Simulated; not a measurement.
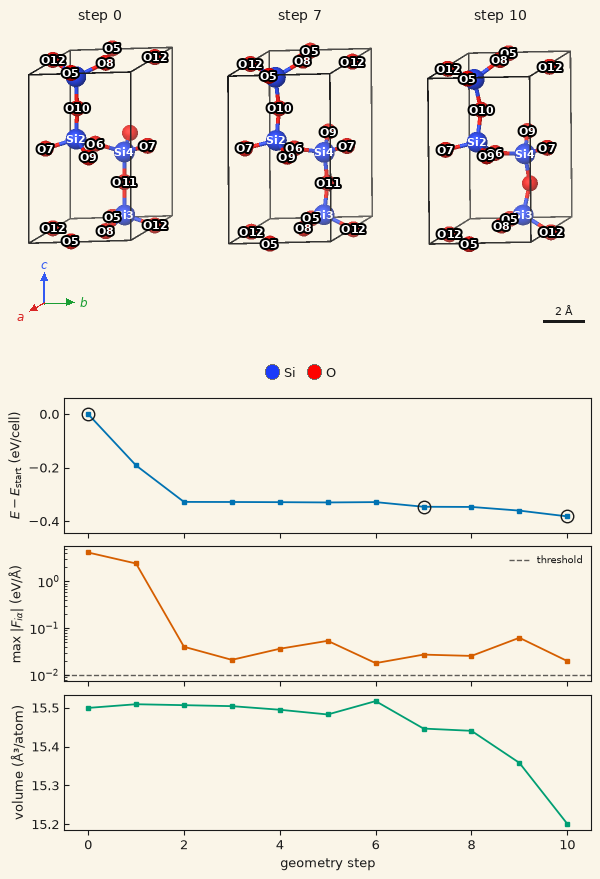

Frames of a relaxation of a crystal of SiO$_{2}$ (set up in P1), marked on the history of the run. Style: ball-and-stick. Shown: the cell of the calculation, slightly off an axis.

Case: all atoms moved at random, sigma 0.02 Å for each component; relaxed back.

These are results of an electronic-structure code, DFT LDA, scalar-relativistic, plane waves, PAW, not measurements.

The input:
```yaml
crystal:
  lattice:
    - [5.0150050748, 0.0, 0.0]
    - [-2.5075025374, 4.3431217949, 0.0]
    - [0.0, 0.0, 8.5394404508]
  atoms:
    - { symbol: Si, position: [0.6679673314, 0.3268769288, 0.9351457492] }
    - { symbol: Si, position: [0.6632051247, 0.3277335574, 0.5636381727] }
    - { symbol: Si, position: [0.3377028286, 0.6729626265, 0.0594807791] }
    - { symbol: Si, position: [0.3345182108, 0.667955553, 0.4334222519] }
    - { symbol: O, position: [-0.0011889063, 0.4147756061, 0.0039517957] }
    - { symbol: O, position: [0.4092769298, 0.4120852534, 0.4978125774] }
    - { symbol: O, position: [0.5860138965, -0.0022590707, 0.5012441238] }
    - { symbol: O, position: [0.5860155388, 0.5870252859, 0.0012293048] }
    - { symbol: O, position: [0.0080079091, 0.5901774984, 0.5006381127] }
    - { symbol: O, position: [0.6699843419, 0.3406117494, 0.7469741282] }
    - { symbol: O, position: [0.3267507504, 0.6643743613, 0.2538073345] }
    - { symbol: O, position: [0.4117460442, -0.0023193494, 0.0026556699] }
basis:
  ecutwfc: 420
kpoints:
  mp_grid: { grid: [6, 6, 4] }
hamiltonian:
  xc: lda
scf:
  occupations: { method: gaussian, width: 0.05 }
output:
  forces: true
  stress: true
  eigenvalues: true
relax:
  adjacent_minimum: "off"
  f_tol: 0.01
  max_steps: 80
  cell: { stress_tol: 0.1 }
```

Command:
```bash
dft run input.yaml --threads 2 --pin off --max-ram 5120MiB --backend cpu --events-out ev --progress --plain --runs-dir out
```

Question: What happens along the run?

Answer: The run was cut off at its time limit before the relaxation converged, so the last structure is only a point on the way. The energy falls by 0.382 eV per cell of the calculation in 10 geometry steps. The largest force component goes from 4.1 to 0.02 eV/Å. The pressure goes from 0.82 to −0.17 GPa. The atom that moves furthest relative to the cell is O8 (0.38 Å roughly along [−1 −3 2]). By element the largest moves are O 0.38 Å, Si 0.12 Å. Cell: a 5.015 → 5.007 Å (−0.2 %), b 5.015 → 5.002 Å (−0.3 %), c 8.539 → 8.365 Å (−2.0 %), α 90.0° → 90.8°, β 90.0° → 91.0°, γ 120.0° → 119.4°. Volume −1.9 %. Some distances before and after: Si4–O11 1.534 → 1.604 Å, Si3–O11 1.660 → 1.604 Å, Si2–O9 1.654 → 1.604 Å, Si3–O12 1.556 → 1.605 Å. Among the angles between lasting bonds that change: Si3–O11–Si4 177.1° → 155.1°, Si1–O10–Si2 175.8° → 156.7°, Si1–O5–Si3 149.6° → 144.5°. The space group stays P1 (No. 1). From step 0 to 7: O6 moves most (0.21 Å), volume −0.3 %, energy −0.346 eV per cell of the calculation. From step 7 to 10: O8 moves most (0.20 Å), volume −1.6 %, energy −35.9 meV per cell of the calculation.

```csv
step,"E − E(0), meV/atom","largest force component, eV/Å","pressure, GPa","volume, Å³/atom"
0,0.00,4.1489,0.82,15.500
1,-15.96,2.4169,0.34,15.509
2,-27.31,0.0405,0.00,15.507
3,-27.33,0.0213,0.01,15.504
4,-27.39,0.0367,0.15,15.495
5,-27.47,0.0542,0.31,15.483
6,-27.37,0.0181,-0.10,15.517
7,-28.82,0.0275,-0.02,15.446
8,-28.87,0.0258,-0.04,15.441
9,-30.02,0.0629,0.30,15.358
10,-31.81,0.0201,-0.17,15.201
```

The LDA cell relaxation behind this (12 atoms in its input) was stopped at its time limit after 9.7 min of wall time on 2 threads of Intel Xeon at 2.5 GHz (Skylake/Cascade Lake), with a peak memory of 0.74 GiB. The host was shared with other jobs. The program was a development build.
